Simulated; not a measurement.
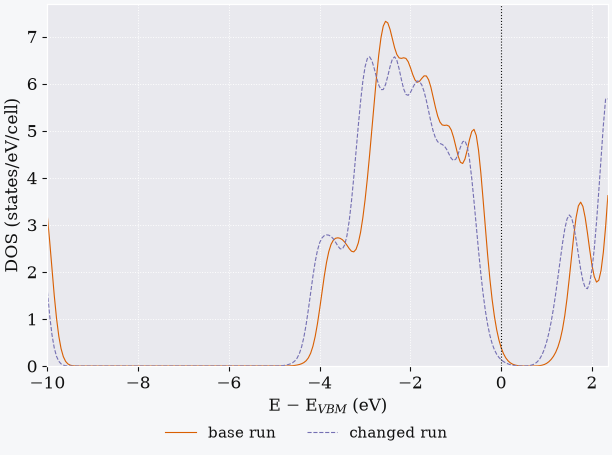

Densities of states of two runs on Th$_{2}$TeN$_{2}$, space group I4/mmm, 5 atoms in the cell, each from its own valence-band top, built from the levels of each run's k mesh with Gaussians 0.4 eV wide, which blur the band edges.

Input of the base run:

```
crystal:
  lattice:
    - [0.0, 4.14981, 0.0]
    - [4.14981, 0.0, 0.0]
    - [2.074905, 2.074905, -6.595866]
  atoms:
    - { symbol: Th, position: [0.344, 0.344, 0.312] }
    - { symbol: Th, position: [0.656, 0.656, 0.688] }
    - { symbol: Te, position: [0.0, 0.0, 0.0] }
    - { symbol: "N", position: [0.25, 0.75, 0.5] }
    - { symbol: "N", position: [0.75, 0.25, 0.5] }
  symmetry: { tolerance: 0.0003 }
kpoints:
  mp_grid: { grid: [5, 5, 5], shift: [0, 0, 0] }
magnetization:
  spin_polarized: false
scf:
  occupations: { method: fermi_dirac }
hamiltonian:
  pseudopotentials: { kind: paw }
  xc: pbe
basis:
  ecutwfc: 420
output:
  forces: true
  stress: true
  eigenvalues: true
  write_density: true
  write_potential: true
  elf: true
  volumetric_format: npy
```

Run as:
```bash
dft run input.yaml --threads 1 --pin off --max-ram 2560MiB --backend cpu --events-out ev --progress --plain --runs-dir out
```

The second run changes hamiltonian.pseudopotentials from { kind: paw } to { kind: paw_fr }, magnetization from { spin_polarized: false } to { noncollinear: true, spin_orbit: true }, scf.mixing.algorithm from the default to broyden and scf.mixing.beta from the default to 0.1.

Question: What do the changes do to the electronic structure?

Answer: The base run has a gap of 1.23 eV on its mesh; the changed run has a gap of 0.99 eV on its mesh.

On the base run: The atoms aren't at rest in this cell (largest force 2.8 eV/Å), so the relaxed material can differ.

Of two timed runs behind this (inputs of 5 atoms), the shorter needed 5 s of wall time and the longer 53 s, on one thread (processor not recorded). The program was a development build.
